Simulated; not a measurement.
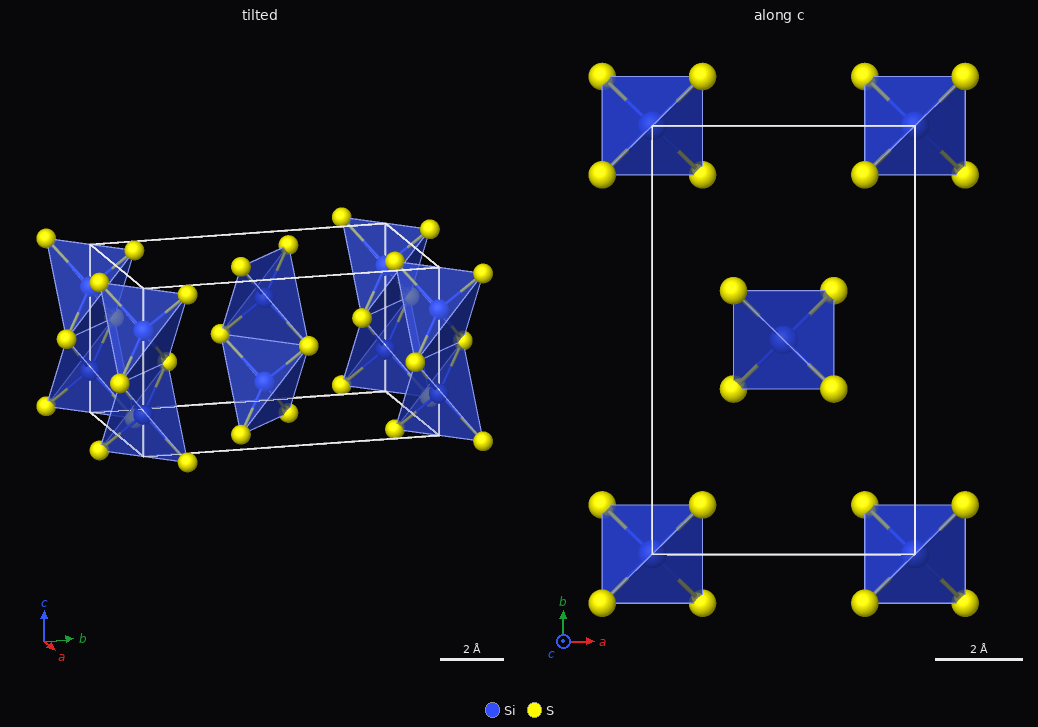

We look at a polyhedral model of the crystal slightly off an axis and along the c axis. The lines enclose the conventional unit cell; boundary atoms appear with their images. Some atoms of the next cells are drawn as well. Cell: a = 6.06 Å, b = 9.89 Å, c = 5.56 Å, α = 90.00°, β = 90.00°, γ = 90.00°.

Provenance: a structure as deposited in the Crystallography Open Database. Earlier steps of the study, as a rule a relaxation of our own, may have changed the cell and positions, so they can lie some per cent off the listed ones. It was run through an electronic-structure code as a DFT input.

### Describe the crystal.

The formula is SiS2. The structure has Ibam (No. 72) symmetry and a body-centred orthorhombic lattice. One cell contains 4 Si, 8 S, 12 atoms in all. The polyhedra are SiS4 tetrahedra; they share edges. The neighbours of Si are four S in a distorted tetrahedral arrangement at about 2.1 Å. S is linked to two Si in a bent arrangement at about 2.1 Å. The bonds build SiS2 chains along [001].

Calculation details: DFT r2SCAN, scalar-relativistic, plane waves, PAW; plane waves to 500 eV, k-points about 0.26 Å⁻¹ apart, Gaussian smearing of 0.05 eV, no spin polarisation.

### Does it come out as a metal, or with a gap?

An insulator at this level, with a gap of 3.39 eV, indirect.

### How charged are the atoms, by the Bader scheme?

Si +2.71 e; S -1.36 e.

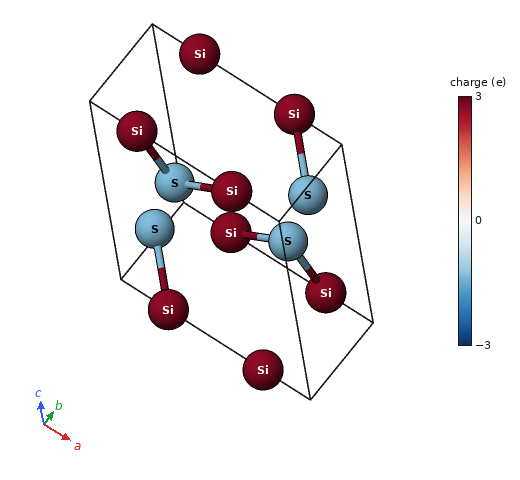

The atoms coloured by those charges. The run's cell of 6 atoms is drawn in a reduced setting, so axes and origin can differ from the first picture.

### Is this the optimised geometry for these settings?

Yes. All forces vanish to within 0.01 eV/Å. The pressure is -0.2 GPa, so the cell would contract.

Timing: the r2SCAN single point behind this (6 atoms in its input) needed 36 s of wall time on 4 threads of Arm Neoverse V2, with a peak memory of 1.1 GiB. Command: `dft run input.yaml --threads 4 --pin off --max-ram 7168MiB --backend cpu --events-out ev --progress --plain --runs-dir out`. The host was shared, so the time is rough. The program was a development build.
